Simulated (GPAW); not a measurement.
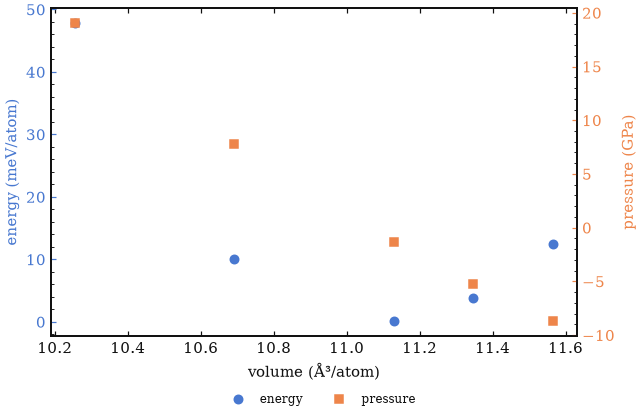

The picture above shows the energy and pressure against volume for AlGaN₂, space group P-4m2 (No. 115).

The given structure:
```xyz
4
Lattice="3.1409 0.0000 0.0000 0.0000 3.1409 0.0000 0.0000 0.0000 4.4238" Properties=species:S:1:pos:R:3 pbc="T T T"
Ga    0.0000    0.0000    0.0000
Al    1.5704    1.5704    2.2119
N     0.0000    1.5704    1.1579
N     1.5704    0.0000    3.2660
```

Calculation (GPAW 26.7.0): PAW DFT in plane waves, on a grid or in atomic orbitals, no spin polarisation; energies at scaled volumes of the given cell, shape and fractions fixed, counted from the fit's minimum, third-order Birch-Murnaghan fit. Level: r2SCAN.

```csv
setting,value
k mesh,7×7×5
occupations,Fermi–Dirac
smearing width,0.05 eV
potentials,GPAW PAW data sets (gpaw data 1.2.1)
wave cutoff,800 eV
program settings,basis pw
```

The points at volume 10.47 Å³/atom and 10.91 Å³/atom are left out of the plot. What values does the calculation give there?

| volume (Å³/atom) | energy (meV/atom) | pressure (GPa) |
| --- | --- | --- |
| 10.47 | 25.16 | 13.12 |
| 10.91 | 1.97 | 3.00 |

Caveats: the fit and the printed pressures may not fully agree, or the minimum may lie near the end of the range; the atomic fractions, and in a volume scan the shape, are frozen while scaling, which makes layered, chain and framework solids too stiff.

Run time: the r2SCAN equation of state behind this (4 atoms in its input) took 7.7 min on one thread of Arm Neoverse V1. The host was shared with other jobs.
